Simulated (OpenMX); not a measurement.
**Energy of ZrO2 along an even scaling of the cell**

System: ZrO2 (Fm-3m, 3 atoms in the cell).
Method: Kohn-Sham DFT of a periodic cell, PBE, OpenMX 2013 PBE set, no spin polarisation (OpenMX 3.8.5).

The 7 runs differ only in the geometry, by an even scaling of the cell at fixed fractional positions. The structure derives from a Materials Project entry.

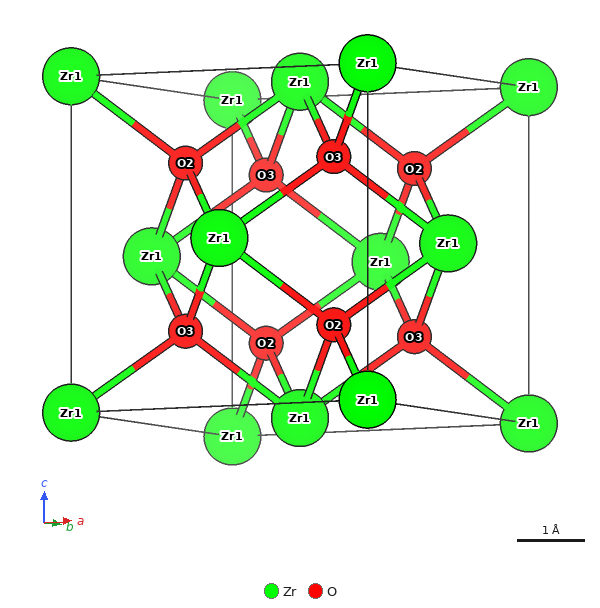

Figure 1. The structure of run 4 (ball-and-stick view of the cell 4 times as large as that of the calculation, set on its symmetry axes, seen at an oblique angle; atoms are numbered from 1 in the order of the input). An atom can appear more than once, as a periodic image.

## Input of run 4
```
System.CurrrentDirectory             ./
System.Name                          ZrO2
DATA.PATH                            ./DFT_DATA13
level.of.stdout                      1
level.of.fileout                     0
Species.Number                       2
<Definition.of.Atomic.Species
  Zr  Zr7.0-s3p2d2           Zr_PBE13
  O   O6.0-s2p2d1            O_PBE13
Definition.of.Atomic.Species>

Atoms.Number                         3
Atoms.SpeciesAndCoordinates.Unit     FRAC
<Atoms.SpeciesAndCoordinates
    1  Zr    0.0000000000    0.0000000000    0.0000000000   6.000  6.000
    2  O     0.7500000000    0.7500000000    0.7500000000   3.000  3.000
    3  O     0.2500000000    0.2500000000    0.2500000000   3.000  3.000
Atoms.SpeciesAndCoordinates>

Atoms.UnitVectors.Unit               Ang
<Atoms.UnitVectors
     0.0000000000    2.5450727058    2.5450727058
     2.5450727058    0.0000000000    2.5450727058
     2.5450727058    2.5450727058    0.0000000000
Atoms.UnitVectors>

scf.XcType                           GGA-PBE
scf.SpinPolarization                 off
scf.ElectronicTemperature            580.226
scf.energycutoff                     400.0
scf.maxIter                          100
scf.EigenvalueSolver                 band
scf.Kgrid                            9 9 9
scf.Mixing.Type                      rmm-diisk
scf.Init.Mixing.Weight               0.05
scf.Min.Mixing.Weight                0.001
scf.Max.Mixing.Weight                0.3
scf.Mixing.History                   25
scf.Mixing.StartPulay                8
scf.criterion                        1.0e-8
scf.stress.tensor                    on
MD.Type                              nomd
```

Command:
```bash
openmx ZrO2.dat -nt 1 > ZrO2.std
```

Run 2 has the same physical settings and fractional positions; its lattice vectors (Å) are:
```
   0.000000    2.510676    2.510676
   2.510676    0.000000    2.510676
   2.510676    2.510676    0.000000
```

## Results, with one run withheld

```tsv
run	volume per atom (Å³)	free energy per atom, from the lowest run given (meV)	gap on the mesh (eV)
1	10.331	82.52	3.13
2	10.551	?	?
3	10.770	26.56	3.03
4	10.990	10.76	2.98
5	11.210	2.23	2.94
6	11.430	0.00	2.89
7	11.650	3.56	2.84
```

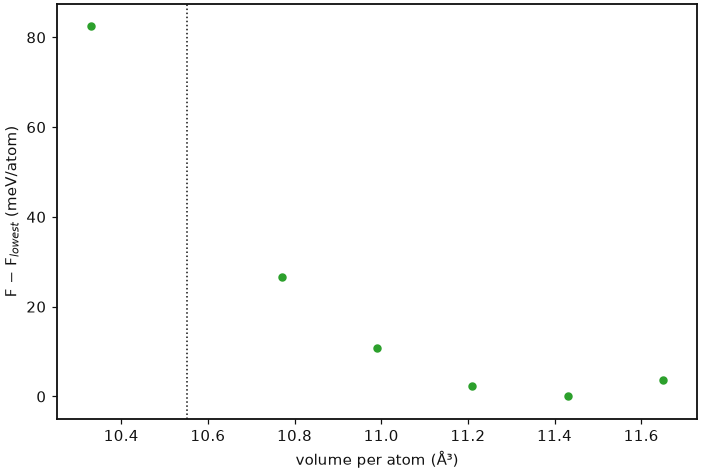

Figure 2. Free energy per atom of the runs given; the dotted line marks run 2.

What should run 2 give?

A cubic polynomial in V^(−2/3) (the Birch–Murnaghan form), fitted to the 6 runs given, misses them by at most 0.05 meV per atom. With x = V^(−2/3) − 0.20158 Å⁻², it reads F = 7.8235 + 3794.8 x + 4.5951e+05 x² + 5.628e+05 x³ (meV per atom). At run 2 it gives 50.07 meV per atom, and the run itself gives 50.16. The fit has its minimum at 11.400 Å³ per atom, where V d²F/dV² gives 220 GPa: the bulk modulus at this level, since symmetry fixes the shape and the positions. The gap on the mesh goes, without turning, from 3.13 eV in run 1 to 2.84 eV in run 7; run 2 has 3.08 eV. These are gaps of this functional on this mesh, which can miss the band edges; they aren't the measured gap.

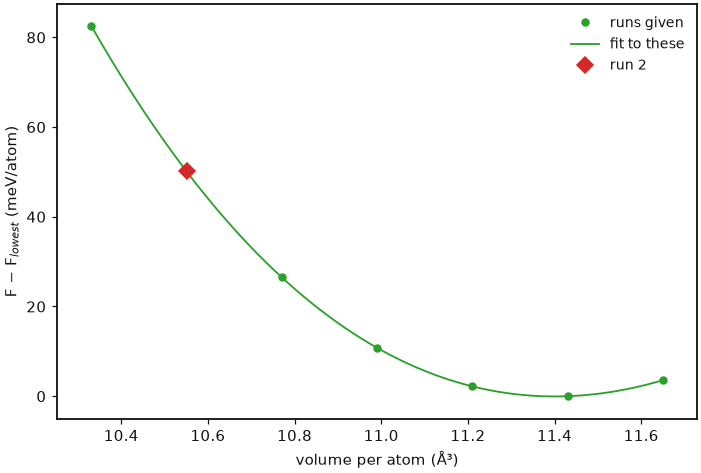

Figure 3. The fit and the withheld run.

## Some lines of the output (run 2)
```
[...]
  Cell_Volume =    213.598557968800 (Bohr^3)
        Total energy (Hartree) at MD = 1
   kloop=0
   kloop=1
   kloop=364
```

Notes: With a small basis of atomic orbitals these values can differ much from converged plane-wave results.

Timing: 7 timed runs behind this (PBE single point; inputs of 3 atoms) took 88 s to 1.9 min of wall time each (median 98 s), on one thread of Arm Neoverse V2. The hosts were shared with other jobs.
